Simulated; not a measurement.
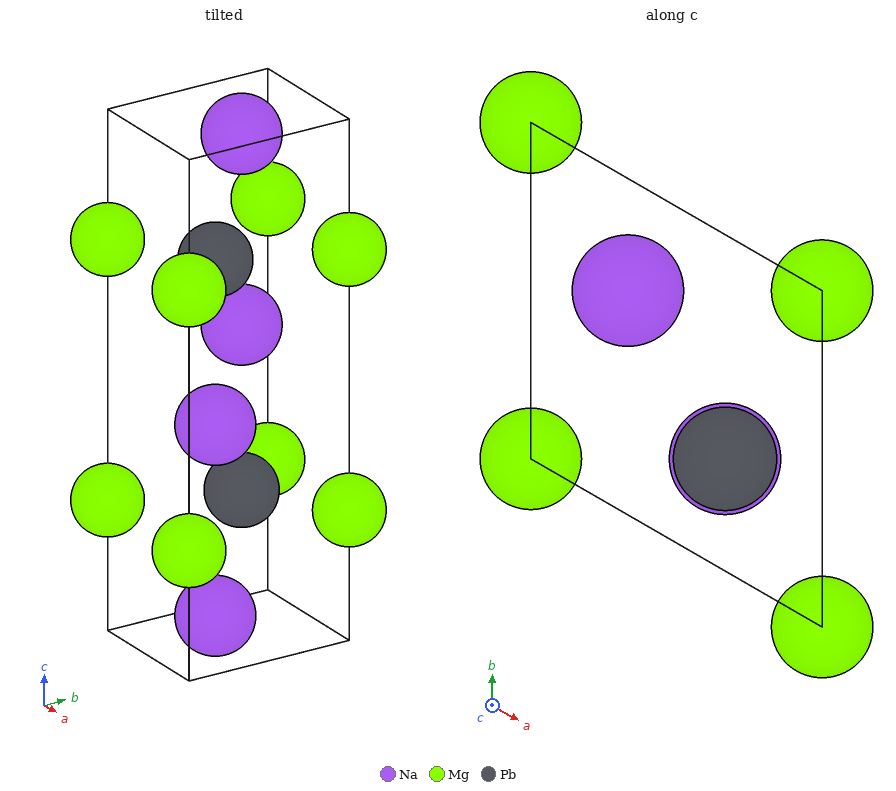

This spheres-only model is shown slightly off an axis and along the c axis. The frame is the conventional unit cell; atoms at its boundary are shown with their periodic copies.

Cell: a = 5.05 Å, b = 5.05 Å, c = 10.98 Å, α = 90.00°, β = 90.00°, γ = 120.00°.

Question: Count the atoms and give the formula.

Answer: Na₂MgPb. The cell holds 4 Na, 2 Mg, 2 Pb, counting shared atoms by their share.

Question: Name the space group.

Answer: P6_3/mmc (No. 194), with Na on 4f, Mg on 2b and Pb on 2c.

Starting structure: a measured structure from the Crystallography Open Database. The cell was then strained or its atoms displaced on purpose. A calculation with the program used it as input.

The PBE single point behind this (8 atoms in its input) needed 28 s of wall time on one thread (processor not recorded). The program was a development build.
